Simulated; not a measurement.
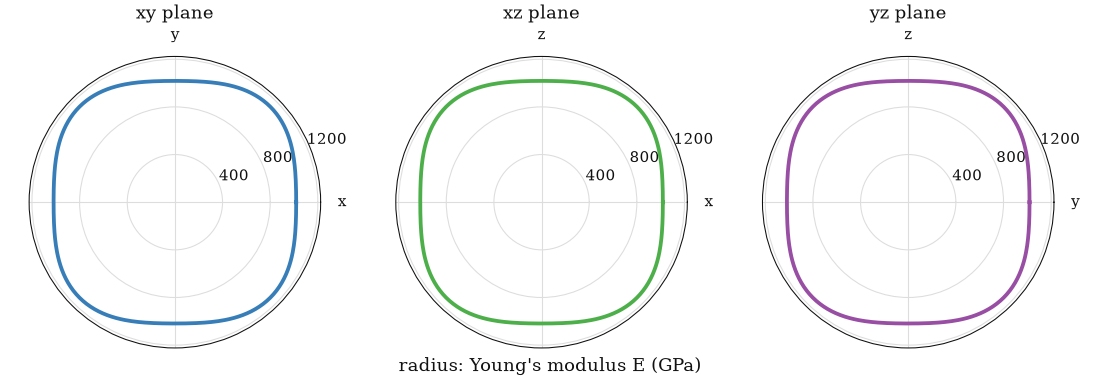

Plotted: Young's modulus as a function of direction in the xy, xz and yz planes.

Method: plane-wave DFT, no spin polarisation; elastic constants in Voigt order on the axes of the given cell. Level: PBEsol.

Q: For which of these solids was it computed?
A. ZnS, F-43m (No. 216), 19.7 Å³/atom
B. BN, F-43m (No. 216), 6.0 Å³/atom
C. C, Fd-3m (No. 227), 5.7 Å³/atom

A: C, C: E along x, y, z: 1020, 1020, 1020 GPa. The others give: ZnS, E along x, y, z: 58.8, 58.8, 58.8 GPa; BN, E along x, y, z: 707, 707, 707 GPa.

For BN, limits of the calculation: cell stressed by over 3 GPa; pulay correction over one gpa.

For C, limits of the calculation: cell stressed by over 3 GPa; pulay correction over one gpa.

Timing: 3 timed runs behind this (PBEsol elastic-constant; inputs of 2 atoms) took 2.1 to 8.9 s of wall time each, on 2 threads of various Arm Neoverse and Intel Xeon processors. The hosts were shared, so the times are rough. The program was a development build.
